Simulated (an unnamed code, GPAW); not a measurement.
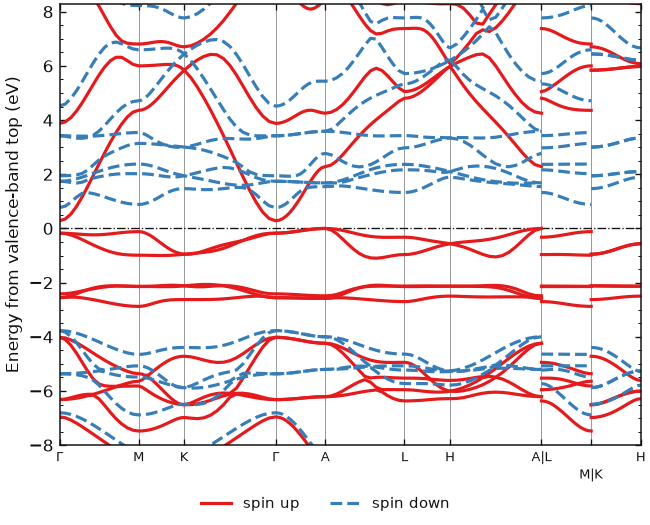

Band structure. Energies are counted from the top of the valence band.

Which system does the plot belong to?
A. MnH2O2, space group P-3m1 (No. 164), 5 atoms in the cell (a = 3.250 Å, c = 4.480 Å (hexagonal axes)); PBE
B. wurtzite GaP, space group P6_3mc (No. 186), 4 atoms in the cell (a = 3.842 Å, c = 6.333 Å (hexagonal axes)); PBE+SOC
C. cubic perovskite-type CsSnI3, space group Pm-3m (No. 221), 5 atoms in the cell (cubic a = 6.206 Å); LDA+SOC
D. RhPd, space group R-3m (No. 166), 2 atoms in the primitive cell (a = 2.758 Å, c = 13.486 Å (hexagonal axes)); LDA

A. A semiconductor. The gap along this path is 0.28 eV and indirect, from the valence-band top at A to the conduction-band bottom at Γ; the smallest direct gap within one spin is 0.46 eV, at Γ. The top filled level has spin up and the bottom empty one spin up. A hexagonal (primitive) lattice: the path Γ–M–K–Γ–A–L–H–A|L–M|K–H runs through the special points of its Brillouin zone.

Computed with the unnamed code: PBE, unnamed-code PAW, collinear spin, ferromagnetic start, no spin-orbit coupling, 9×9×6 k mesh, 420 eV cutoff, Fermi-Dirac smearing of 0.05 eV.

The run ends ferromagnetic, with 5.00 μB a cell. A cell with one magnetic atom can't hold antiferromagnetic order, which such compounds often take. LDA, GGA and most meta-GGA functionals understate gaps. The cell is at 11 GPa in this functional.

Wall times: LDA band structure in the unnamed code (2 atoms), 5 s on 2 threads; PBE band structure in the unnamed code (5 atoms), 10 s on 2 threads; LDA band structure with spin-orbit coupling in the unnamed code (5 atoms), 5 min on 2 threads. They ran on various Arm Neoverse and Intel Xeon processors. The hosts were shared, so the times are rough. The unnamed code was a development build.
